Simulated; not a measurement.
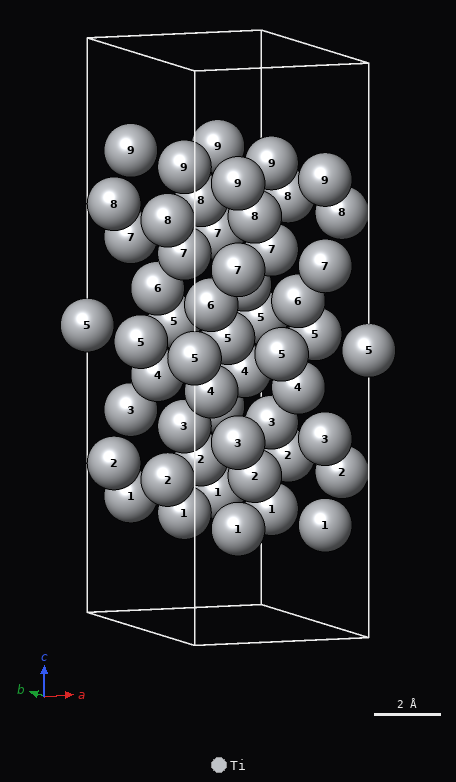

**Figure 1.** The input geometry (spheres-only view of the 2 × 2 repeat of the cell, with the vacuum cut short, seen slightly off an axis; atoms are numbered from 1 in the order of the input).

**Single-point calculation of Ti**

Ti (slab, 9 atoms in the cell), computed with DFT PBE, scalar-relativistic, plane waves, PAW, no spin polarisation.

The structure derives from a Materials Project entry. It belongs to a series of runs on one base structure; here: (1 0 0) slab cut from the bulk. Figures and captions count atoms from 1; the log counts them from 0 in places.

## What the program printed
```
Engine: dft, x86_64-unknown-linux-gnu
Pseudopotentials: kind: paw
Pseudopotential: Ti, paw, valence charge 12, recommended cutoff 420 eV (normal), Ti.paw
Functional definition: PBE
  parameter kappa = 0.804
  parameter beta = 0.06672455060314922
  exchange = pbe_x(kappa = kappa, mu = beta*pi^2/3)
  correlation = pbe_c(beta = beta)
Crystal: 9 atoms, lattice volume = 331.721 Å³
Basis set: ecut = 420 eV, 6463 PW (Γ), exchange–correlation on 40×64×360 points (8 copies of the dense FFT grid, shifted against one another)
Bands: 65, of which v1, the nominal top of the filled ones, is band 54 counted from 1 (53 counted from 0)
Symmetry: 4 space group operations
k-points: 35 of 96
Non-local potential: Ti, projectors of the file, l = 0: 3, l = 1: 2, l = 2: 3, l = 3: 1
PAW form: soft (Blöchl's): semilocal exchange-correlation on the pseudo side does not see the compensation charge
PAW one-centre angular grid: Ti, 590 points (default); XC on 64 Gauss nodes
Initial density: superposition of atomic densities (neutral atoms: chi_scale 0, normalization atom), corrected by the library's trained network
Initial wavefunctions: pseudopotential atomic-orbital guess
Functional: x = pbe(κ = 0.804, μ = 0.2195149727645171), c = pbe(β = 0.06672455060314922)
SCF iter   1: F=—  HF=-22493.454840 eV  |F-HF|=—  |Δ(HF+E_count)|=         —  Δρ=6.78e-3  dr2=1.88e-1  ethr=1.77e-3  p=0.000 e·Å  D=1.99e-13 V/Å  ΔV_dip=-0.00 eV  dr2_dipole=3.18e-6  V_vac-E_F(+/−)=3.65/3.65 eV  ⟨swp⟩=9.3  Hψ=10487  notcnv=0
efield: sawtooth ramp at fractional position 0.9800 (placed from the atoms, in the widest stretch of the axis that holds none; the zero of the levels goes with the place), width 0.0400; the density the first Hamiltonian is built on has a dipole p = 0.000 e·Å; the dipole correction subtracts the counter field D = 1.99e-13 V/Å, which shifts the + side's vacuum level by -0.00 eV against the − side's; the planar-averaged density in the ramp window peaks in size at 6.9e-5 e/Å³
preconditioner: auto → LDOS  [metal: Δε(μ)=0.012 eV  Ē_g=2.158 eV  σ=0.100 eV  W_gap=0.07  n_scr=54 (ndim 8)  ℏωp=12.2 eV  f_vac=0.458  D(μ)=11.01/eV (n_scr^D=70)  β→1.0]
SCF iter   2: F=—  HF=-22493.435555 eV  |F-HF|=—  |Δ(HF+E_count)|=   1.93e-2  Δρ=4.09e-3  dr2=5.74e-2  ethr=1.74e-4  p=0.000 e·Å  D=5.03e-6 V/Å  ΔV_dip=-0.00 eV  dr2_dipole=8.95e-6  V_vac-E_F(+/−)=3.37/3.37 eV  ⟨swp⟩=3.2  Hψ=5341  notcnv=0  defer=64
SCF iter   3: F=—  HF=-22493.430851 eV  |F-HF|=—  |Δ(HF+E_count)|=   4.70e-3  Δρ=1.03e-3  dr2=4.82e-3  ethr=5.32e-5  p=-0.000 e·Å  D=-3.63e-6 V/Å  ΔV_dip=0.00 eV  dr2_dipole=2.75e-7  V_vac-E_F(+/−)=3.42/3.42 eV  ⟨swp⟩=2.3  Hψ=3609  notcnv=0  defer=64
SCF iter   4: F=—  HF=-22493.431477 eV  |F-HF|=—  |Δ(HF+E_count)|=   6.26e-4  Δρ=4.25e-4  dr2=9.85e-4  ethr=4.46e-6  p=-0.000 e·Å  D=-3.30e-6 V/Å  ΔV_dip=0.00 eV  dr2_dipole=6.82e-9  V_vac-E_F(+/−)=3.39/3.39 eV  ⟨swp⟩=2.2  Hψ=2880  notcnv=0  defer=64
SCF iter   5: F=—  HF=-22493.431524 eV  |F-HF|=—  |Δ(HF+E_count)|=   4.68e-5  Δρ=1.27e-4  dr2=6.64e-5  ethr=9.12e-7  p=-0.000 e·Å  D=-2.07e-6 V/Å  ΔV_dip=0.00 eV  dr2_dipole=1.11e-8  V_vac-E_F(+/−)=3.38/3.38 eV  ⟨swp⟩=2.2  Hψ=2805  notcnv=0  defer=64
SCF iter   6: F=—  HF=-22493.431269 eV  |F-HF|=—  |Δ(HF+E_count)|=   2.55e-4  Δρ=6.43e-5  dr2=2.38e-5  ethr=6.15e-8  p=-0.000 e·Å  D=-3.32e-7 V/Å  ΔV_dip=0.00 eV  dr2_dipole=3.46e-13  V_vac-E_F(+/−)=3.38/3.38 eV  ⟨swp⟩=2.6  Hψ=3125  notcnv=0  defer=46
SCF iter   7: F=—  HF=-22493.431272 eV  |F-HF|=—  |Δ(HF+E_count)|=   2.59e-6  Δρ=1.80e-5  dr2=1.25e-6  ethr=2.21e-8  p=0.000 e·Å  D=3.84e-8 V/Å  ΔV_dip=-0.00 eV  dr2_dipole=2.84e-10  V_vac-E_F(+/−)=3.38/3.38 eV  ⟨swp⟩=2.0  Hψ=2748  notcnv=0  defer=46
SCF iter   8: F=—  HF=-22493.431272 eV  |F-HF|=—  |Δ(HF+E_count)|=   4.91e-7  Δρ=6.05e-6  dr2=1.76e-7  ethr=1.16e-9  p=0.000 e·Å  D=2.64e-8 V/Å  ΔV_dip=-0.00 eV  dr2_dipole=2.74e-11  V_vac-E_F(+/−)=3.38/3.38 eV  ⟨swp⟩=3.4  Hψ=4755  notcnv=0  defer=46
SCF iter   9: F=-22493.431272 eV  HF=-22493.431272 eV  |F-HF|=1.88e-9  |Δ(HF+E_count)|=   1.04e-7  Δρ=2.06e-6  dr2=1.99e-8  ethr=9.26e-11  p=0.000 e·Å  D=1.39e-8 V/Å  ΔV_dip=-0.00 eV  dr2_dipole=1.78e-12  V_vac-E_F(+/−)=3.38/3.38 eV  ⟨swp⟩=20.1  Hψ=16244  notcnv=0
SCF 1 converged in 9 iterations: F = -22493.431272 eV  dr2 = 1.99e-8
  greatest PAW one-centre occupation: 0.999 electrons in one spin orbital (limit 2), on the Ti atom at site 4 (counted from 0), in its partial waves of l = 0
WARN: The output density's exchange-correlation potential varies sharply where the density is thin. Do not read a vacuum level from v_tot or v_xc, or from such a field of the output density. On a cell that repeats whose density bears no net charge and no dipole along the vacuum's axis use v_es (v_loc + v_h of the components); under efield.dipole_correction with no amplitude use v_es + v_field, which holds any external_charges[].barrier, or the levels of the report's work_function block, which leave it out; under a non-zero efield.amplitude the vacuum is tilted and has no level; on a cell that repeats and bears such a dipole with no correction it is tilted too, and efield.dipole_correction with no amplitude gives each side of its ramp a level where efield: is served; in a cell that repeats whose density bears a net charge (total_charge, or a fill off its count) it is curved and has none; of a slab under crystal.periodic whose density bears no net charge use v_es, which has a level on each side, short of where the two are joined; of another it falls or rises all the way out and has none; of a slab beside external_charges read slab_vacuum_level instead, which it has where they leave it neutral. The grid or the basis barely resolves most such structure, and the values can differ between equally converged runs; as a rule a tighter scf.convergence.dr2_threshold does not remove it. Where the density itself ripples (under the LDA too) a higher basis.ecutwfc lessens it. The files hold the spikes' plane waves up to the density's cutoff. Files: v_tot_of_output_density and the like, and their columns of v_z.tsv (output.write_potential); v_xc_of_output_density and the like, and their columns of v_comp_z.tsv (output.write_potential_components). Measured: with its Gaussian average of σ = 0.25 Å subtracted twice, the exchange-correlation potential is over 0.1 eV at 941 of the grid points where the equally averaged density (valence and model cores) is under 1e-3 e/Å³, and 1.35 eV at the most among them, at an averaged density of 1.2e-7 e/Å³. The input density's (outcome.potential() and, of a run that writes arrays, v_tot and v_xc) is over 0.1 eV, so measured, at 1 points of its own thin density, 0.115 eV at the most. See output.write_potential in the manual, Limitations
SCF converged after 9 iterations
Free energy (F): -22493.431272 eV
Harris-Foulkes:  -22493.431272 eV  (|F-HF|=1.88e-9)
Internal energy: -22493.373049 eV  (E = F + TS)
E sigma→0 (E₀):  -22493.402161 eV
Entropy (-TS):   -0.058223 eV (-6.469 meV/atom)
Fermi energy:    4.549207 eV
Dipole field:    D = -0.000001 V/Å  (p = -0.000003 e·Å, saw-weighted, corrected)
Work function:   Φ+ = 3.3763 eV   Φ− = 3.3763 eV
Levels:          The Fermi level and band energies are counted from a zero that moves with the ramp; work functions are not
--- Per-component energies (eV) ---
  E_band       = -2361.933074
  E_kinetic    = 2445.587062
  E_local      = -106887.555545  (includes V_loc(G=0)·N_el)
  E_nonlocal   = 77.718427
  E_hartree    = 52316.963048
  E_xc         = -872.229573
  E_vxc        = -1090.690609  (∫ρ·V_xc dr)
  E_paw        = -9430.076000  (= ΣΔE_a)
  E_vpaw       = -1540.899547  (= ΣTr[D̂ρ^β])
  E_aug_tail   = 0.001118  (compensation charges beyond the density's cutoff)
  E_efield     = 0.000000  (sawtooth field / dipole correction)
  E_vefield    = 0.000000  (∫n·V_field dr)
  E_ewald      = 39856.218413
  E_smearing   = -0.058223  (= −TS)
  E_closure    = -0.000000  (closes the sum)
  Σ components = -22493.431272   (vs F -22493.431272, Δ=0.00e0)
--- Forces (eV/Å), atoms counted from 1 ---
  atom   1  Ti     0.00000000     0.00000000     0.33948373
  atom   2  Ti     0.00000000     0.00000000    -0.01298675
  atom   3  Ti     0.00000000     0.00000000    -0.34932358
  atom   4  Ti     0.00000000     0.00000000     0.05851510
  atom   5  Ti     0.00000000     0.00000000     0.00000011
  atom   6  Ti     0.00000000     0.00000000    -0.05851495
  atom   7  Ti     0.00000000     0.00000000     0.34932389
  atom   8  Ti     0.00000000     0.00000000     0.01298705
  atom   9  Ti     0.00000000     0.00000000    -0.33948383
  max |Σ_I F_I| component: 7.64e-7 eV/Å
--- Stress (GPa, compression-positive) ---
       -1.515199       0.000000       0.000000
        0.000000      -2.996201       0.000000
        0.000000       0.000000      -0.866522
  P = ⅓ Tr σ = -1.7926 GPa (-17.926 kbar)
--- Band table (eV; the first three rows and the last of 35) ---
  k-point 0: bands = ["-52.3846", "-52.3846", "-52.2702", "-52.2519", "-52.2511", "-52.0147", "-51.9905", "-51.8998", "-51.8727", "-28.8922", "-28.8882", "-28.7662", "-28.7463", "-28.6779", "-28.6062", "-28.5898", "-28.5430", "-28.5403", "-28.4677", "-28.3968", "-28.3738", "-28.3310", "-28.2971", "-28.2965", "-28.2214", "-28.2133", "-28.2052", "-28.1515", "-28.1321", "-28.0386", "-28.0377", "-27.9818", "-27.9695", "-27.9629", "-27.9161", "-27.9145", "-1.2640", "-0.5493", "0.4131", "1.5537", "2.1051", "2.5730", "2.5961", "2.7294", "3.2986", "3.6984", "3.7565", "3.7972", "3.8883", "3.8942", "4.0497", "4.3012", "4.3127", "4.6206", "4.6354", "4.7457", "4.7901", "4.8463", "4.8968", "5.1664", "5.3803", "5.3814", "5.3830", "5.6776", "5.7021"]
  k-point 1: bands = ["-52.3837", "-52.3836", "-52.2691", "-52.2525", "-52.2518", "-52.0117", "-51.9865", "-51.9043", "-51.8773", "-28.8993", "-28.8951", "-28.7454", "-28.7316", "-28.6721", "-28.6347", "-28.6176", "-28.5661", "-28.4862", "-28.4548", "-28.3993", "-28.3763", "-28.3280", "-28.2940", "-28.2935", "-28.2209", "-28.2154", "-28.2055", "-28.1570", "-28.1235", "-28.0376", "-28.0365", "-27.9853", "-27.9782", "-27.9659", "-27.9294", "-27.9096", "-1.1310", "-0.4276", "0.5046", "1.5971", "2.0495", "2.5041", "2.5468", "2.7180", "3.1398", "3.5993", "3.6481", "3.8075", "4.0143", "4.0597", "4.1643", "4.1944", "4.3589", "4.5075", "4.6411", "4.8153", "4.8427", "4.9218", "4.9801", "5.1336", "5.2919", "5.3496", "5.3883", "5.7433", "5.7587"]
  k-point 2: bands = ["-52.3812", "-52.3812", "-52.2666", "-52.2539", "-52.2535", "-52.0030", "-51.9748", "-51.9165", "-51.8901", "-28.9145", "-28.9090", "-28.7045", "-28.7005", "-28.6669", "-28.6638", "-28.6446", "-28.5798", "-28.4455", "-28.4432", "-28.4138", "-28.3644", "-28.3182", "-28.2858", "-28.2855", "-28.2230", "-28.2212", "-28.2034", "-28.1789", "-28.1074", "-28.0369", "-28.0305", "-27.9946", "-27.9859", "-27.9743", "-27.9633", "-27.9032", "-0.7439", "-0.0727", "0.7680", "1.7161", "1.8394", "2.3267", "2.3428", "2.5925", "2.7769", "3.5527", "3.6978", "3.8331", "3.8974", "4.0660", "4.3066", "4.3118", "4.4943", "4.5894", "4.7658", "4.8013", "4.8546", "4.9883", "5.0518", "5.1115", "5.1224", "5.2688", "5.3403", "5.8381", "5.8398"]
  k-point 34: bands = ["-52.3234", "-52.3234", "-52.2075", "-52.2015", "-52.2015", "-51.9272", "-51.8884", "-51.8884", "-51.8694", "-28.8463", "-28.8372", "-28.7717", "-28.7609", "-28.7609", "-28.7595", "-28.6988", "-28.6431", "-28.5863", "-28.5336", "-28.5210", "-28.5186", "-28.5161", "-28.4787", "-28.4665", "-28.4367", "-28.3879", "-28.3459", "-28.3275", "-28.3244", "-28.3210", "-28.2711", "-28.2640", "-28.0609", "-27.9646", "-27.9470", "-27.8677", "2.0454", "2.3073", "2.3880", "2.5410", "2.6651", "2.7616", "2.9363", "3.3085", "3.4137", "3.4697", "3.4922", "3.5345", "3.7249", "3.8240", "3.8256", "4.0378", "4.2290", "4.4635", "4.9919", "5.1215", "5.1431", "5.2942", "5.3332", "5.3426", "5.3670", "5.5833", "5.6538", "5.6728", "5.6839"]
```

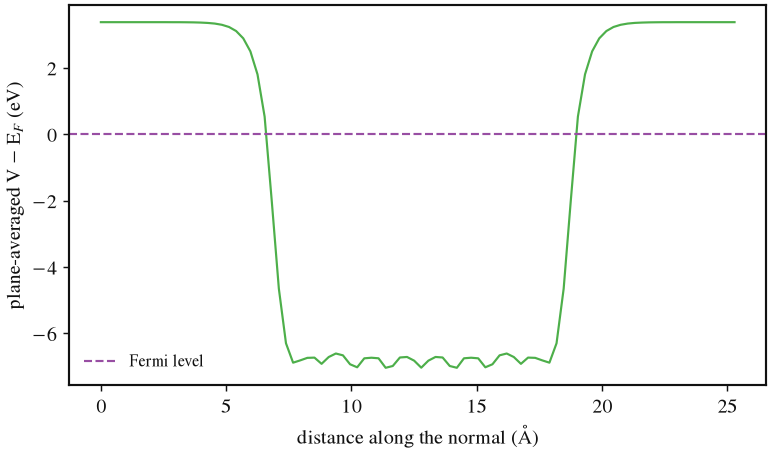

**Figure 2.** Plane average of the electrostatic potential energy of an electron across the cell, from the Fermi level. The vacuum level lies 3.38 eV above the Fermi level.

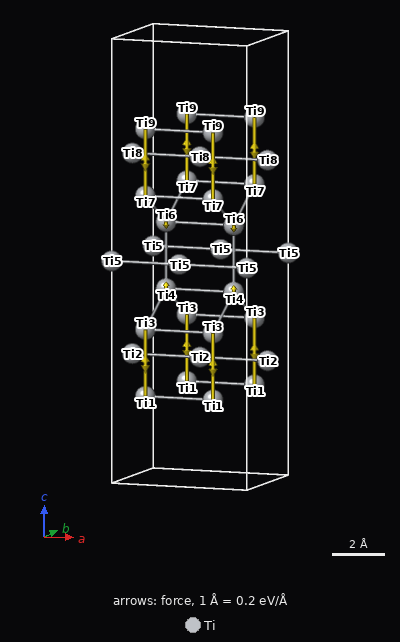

**Figure 3.** Forces on the atoms as yellow arrows (ball-and-stick view of the 2 × 1 repeat of the cell, with the vacuum cut short, seen slightly off an axis; atoms are numbered from 1 in the order of the input); the smallest are left out. The largest act on Ti3, Ti7 (0.35 eV/Å); Ti1, Ti9 (0.34 eV/Å). The geometry is not a stationary point of this energy.

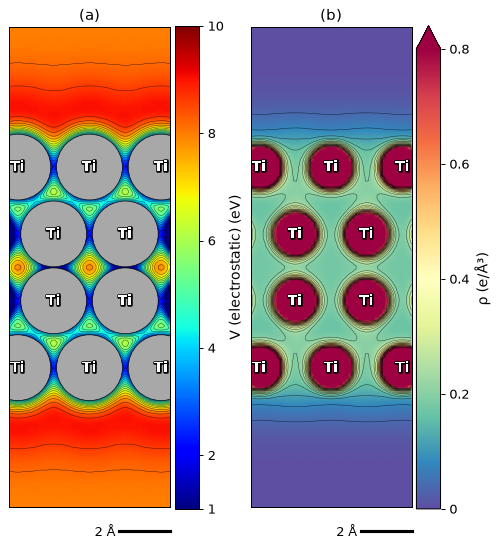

**Figure 4.** (a) electrostatic potential (local pseudopotential plus Hartree) felt by an electron; (b) valence charge density (pseudo) on the (010) plane of the calculation cell, a cut from vacuum to vacuum. Grey discs, where drawn, cover atomic cores. The section cuts through Ti sites. Ti–Ti (2.64 Å): ρ is about 0.21 e/Å³ halfway. Ti–Ti (2.83 Å): ρ is about 0.19 e/Å³ halfway. The density dies away to nearly zero in the vacuum. The plotted fields are those of the smooth pseudo-waves, so they aren't physical inside the PAW spheres.

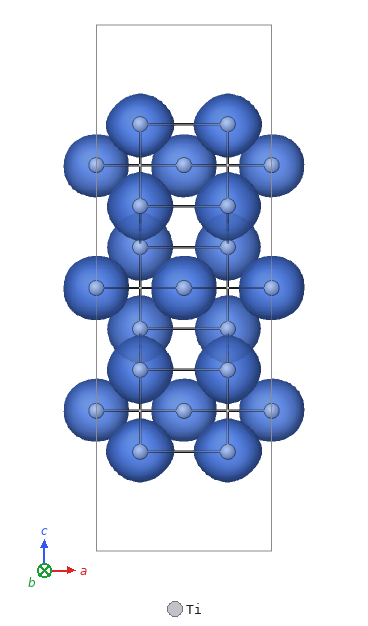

**Figure 5.** Isosurface of the valence electron density at 0.3 e/Å³ (blue), seen along the b axis. Sticks mark near contacts. At this value the density breaks into separate islands; it holds about 80 % of the electrons treated as valence (semicore included). It is pinched off along the Ti–Ti (2.64 Å) and Ti–Ti (2.83 Å) contacts. On the grid the lowest density along these lines, outside the cores, is 0.21 e/Å³ (Ti–Ti, 2.64 Å) and 0.21 e/Å³ (Ti–Ti, 2.83 Å).

The run was set up as follows.

## Input
```yaml
crystal:
  lattice:
    - [2.8321726474, 0.0, 0.0]
    - [0.0, 4.579536301, 0.0]
    - [0.0, 0.0, 25.5759860647]
  atoms:
    - { symbol: Ti, position: [0.5, 0.0, 0.2932438257] }
    - { symbol: Ti, position: [0.0, 0.5, 0.3449328693] }
    - { symbol: Ti, position: [0.5, 0.0, 0.3966219129] }
    - { symbol: Ti, position: [0.5, 0.5, 0.4483109564] }
    - { symbol: Ti, position: [0.0, 0.0, 0.5] }
    - { symbol: Ti, position: [0.5, 0.5, 0.5516890436] }
    - { symbol: Ti, position: [0.5, 0.0, 0.6033780871] }
    - { symbol: Ti, position: [0.0, 0.5, 0.6550671307] }
    - { symbol: Ti, position: [0.5, 0.0, 0.7067561743] }
basis:
  ecutwfc: 420
kpoints:
  mp_grid: { grid: [12, 8, 1] }
hamiltonian:
  xc: pbe
scf:
  occupations: { method: gaussian, width: 0.1 }
output:
  forces: true
  stress: true
  eigenvalues: true
  write_density: true
  write_potential: true
  elf: true
  volumetric_format: npy
efield:
  axis: 3
  dipole_correction: true
  ramp_width: 0.04
```

Launched with:
```bash
dft run input.yaml --threads 1 --pin off --max-ram 2560MiB --backend cpu --events-out ev --progress --plain --runs-dir out
```

## Results in brief

- outcome: converged
- electrons treated: 108
- free energy: −22493.4313 eV
- work function, top face: 3.38 eV
- work function, bottom face: 3.38 eV
- Fermi energy: 4.549 eV
- gap on the k-point mesh: none (metallic)
- work function (upper face): 3.38 eV
- largest force (length of the vector): 0.349 eV/Å
- hardware: 1 thread of Oxide Virtual Turin-like (Zen 5), 32 GiB of memory available, shared host
- wall time: 75 s
- peak memory: 0.82 GiB

## Notes

The program warns: the exchange-correlation potential is rough where the density is thin.
